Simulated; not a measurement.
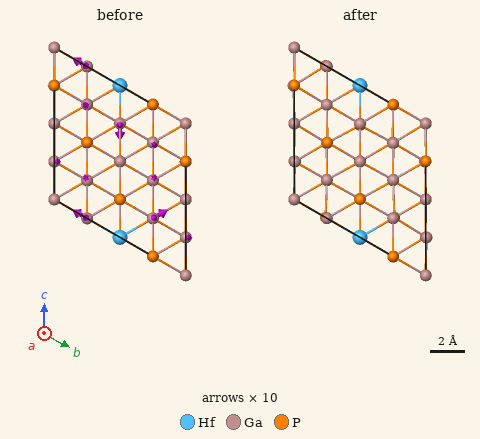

The structure of a defect cell of composition HfGa$_{15}$P$_{16}$ before (left) and after (right) a relaxation, at one scale. The purple arrows give the displacements, magnified 10 times.

The picture is a ball-and-stick view of the cell of the calculation, seen along the a axis.

These are results of DFT PBE, scalar-relativistic, plane waves, PAW, not measurements.

Input file:
```yaml
crystal:
  lattice:
    - [-5.5051169769, 5.5051169769, 5.5051169769]
    - [5.5051169769, -5.5051169769, 5.5051169769]
    - [5.5051169769, 5.5051169769, -5.5051169769]
  atoms:
    - { symbol: Hf, position: [0.5, 0.5, 0.0], spin: 0.2 }
    - { symbol: Ga, position: [0.5, 0.75, 0.75] }
    - { symbol: Ga, position: [0.5, 0.0, 0.5] }
    - { symbol: Ga, position: [0.75, 0.25, 0.0] }
    - { symbol: Ga, position: [0.5, 0.25, 0.25] }
    - { symbol: Ga, position: [0.75, 0.5, 0.75] }
    - { symbol: Ga, position: [0.75, 0.75, 0.5] }
    - { symbol: Ga, position: [0.0, 0.0, 0.0] }
    - { symbol: Ga, position: [0.75, 0.0, 0.25] }
    - { symbol: Ga, position: [0.0, 0.25, 0.75] }
    - { symbol: Ga, position: [0.0, 0.5, 0.5] }
    - { symbol: Ga, position: [0.25, 0.75, 0.0] }
    - { symbol: Ga, position: [0.0, 0.75, 0.25] }
    - { symbol: Ga, position: [0.25, 0.0, 0.75] }
    - { symbol: Ga, position: [0.25, 0.25, 0.5] }
    - { symbol: Ga, position: [0.25, 0.5, 0.25] }
    - { symbol: P, position: [0.25, 0.5, 0.0], spin: 0.2 }
    - { symbol: P, position: [0.25, 0.75, 0.75] }
    - { symbol: P, position: [0.25, 0.0, 0.5] }
    - { symbol: P, position: [0.5, 0.25, 0.0], spin: 0.2 }
    - { symbol: P, position: [0.25, 0.25, 0.25] }
    - { symbol: P, position: [0.5, 0.5, 0.75], spin: 0.2 }
    - { symbol: P, position: [0.5, 0.75, 0.5] }
    - { symbol: P, position: [0.75, 0.0, 0.0] }
    - { symbol: P, position: [0.5, 0.0, 0.25] }
    - { symbol: P, position: [0.75, 0.25, 0.75] }
    - { symbol: P, position: [0.75, 0.5, 0.5] }
    - { symbol: P, position: [0.0, 0.75, 0.0] }
    - { symbol: P, position: [0.75, 0.75, 0.25], spin: 0.2 }
    - { symbol: P, position: [0.0, 0.0, 0.75] }
    - { symbol: P, position: [0.0, 0.25, 0.5] }
    - { symbol: P, position: [0.0, 0.5, 0.25] }
  host:
    lattice:
      - [0.0, 2.7525584885, 2.7525584885]
      - [2.7525584885, 0.0, 2.7525584885]
      - [2.7525584885, 2.7525584885, 0.0]
    atoms:
      - { symbol: Ga, position: [0.0, 0.0, 0.0] }
      - { symbol: P, position: [0.25, 0.25, 0.25] }
basis:
  ecutwfc: 420
  xc_grid: 2
kpoints:
  mp_grid: { grid: [2, 2, 2], shift: [0.5, 0.5, 0.5] }
hamiltonian:
  xc: pbe
scf:
  occupations: { method: gaussian, width: 0.02 }
  lower_state_search: "off"
output:
  forces: true
  stress: false
  eigenvalues: true
  populations: true
  charged_corrections:
    defect_position: [0.5, 0.5, 0.0]
    epsilon: [[12.8489, 0.0, 0.0], [0.0, 12.8489, 0.0], [0.0, 0.0, 12.8489]]
magnetization:
  spin_polarized: true
relax:
  adjacent_minimum: "off"
  f_tol: 0.03
  max_steps: 40
```

Command:
```bash
dft run input.yaml --threads 8 --pin off --max-ram 16384MiB --backend cpu --events-out ev --progress --plain --runs-dir out
```

Question: What changed between the two?

Answer: The largest moves, 0.11 Å, are those of P17, P20, P22 and P29. P22 goes along −c. Largest moves by element: P 0.11 Å, Ga 0.04 Å. Hf stays in place. The lattice vectors keep their values. Among the contacts that change: Hf1–P17 2.384 → 2.495 Å, Ga10–P26 2.384 → 2.368 Å. Bond angles that change, for instance: P21–Ga15–P22 109.5° → 107.0°, Hf1–P22–Ga2 109.5° → 107.4°. Over 2 accepted moves (3 points after the start) the energy falls by 0.382 eV per cell of the calculation. The largest force component goes from 0.91 to 0.0076 eV/Å. 1 step only repeated the SCF at the same geometry.

The PBE relaxation behind this (32 atoms in its input) needed 75 s of wall time on 8 threads of Arm Neoverse V1, with a peak memory of 2.6 GiB. The machine was shared with other jobs. The program was a development build.
